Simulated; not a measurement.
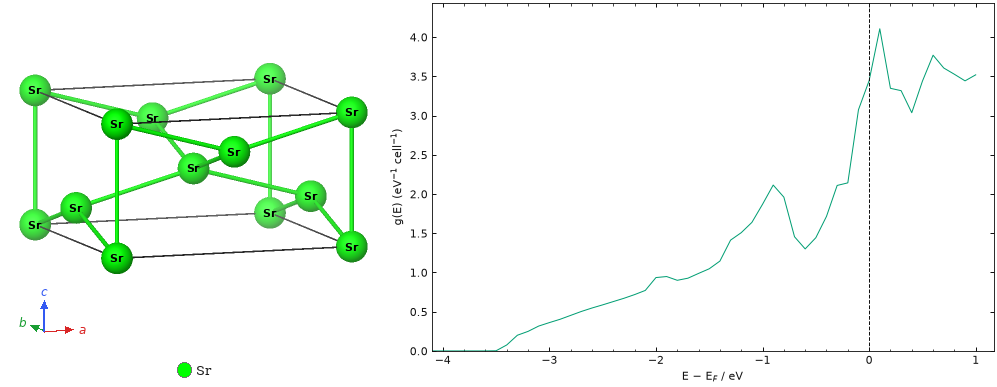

Density of states, beside the structure. Energies are counted from the Fermi level.

System: Sr, space group I4_1/amd, 2 atoms in the primitive cell.

```
Sr
1.0
    -3.70636    3.70636    2.02088
     3.70636   -3.70636    2.02088
     3.70636    3.70636   -2.02088
Sr
2
Direct
  0.00000 0.00000 0.00000
  0.75000 0.25000 0.50000
```

Computed with an electronic-structure code: LDA with D4 dispersion, all-electron LAPW, no spin polarisation, no spin-orbit coupling, 8×8×8 k mesh in the self-consistent step, Methfessel-Paxton smearing of 0.1 eV.

Question: What is the density of states at the Fermi level?

Answer: It is a metal. The density of states at the Fermi level is about 3.2 per eV and cell (mean within 0.25 eV), or 1.6 per atom.

The density of states comes from the program's own step for it, whose mesh and broadening can differ from those of the self-consistent step. This isn't the form of Sr at room conditions, which is fcc.

The run behind this (2 atoms in its input) took 9.6 s on one thread of Arm Neoverse V1, with a peak memory of 0.27 GiB. The host was shared with other jobs. The program was a development build.
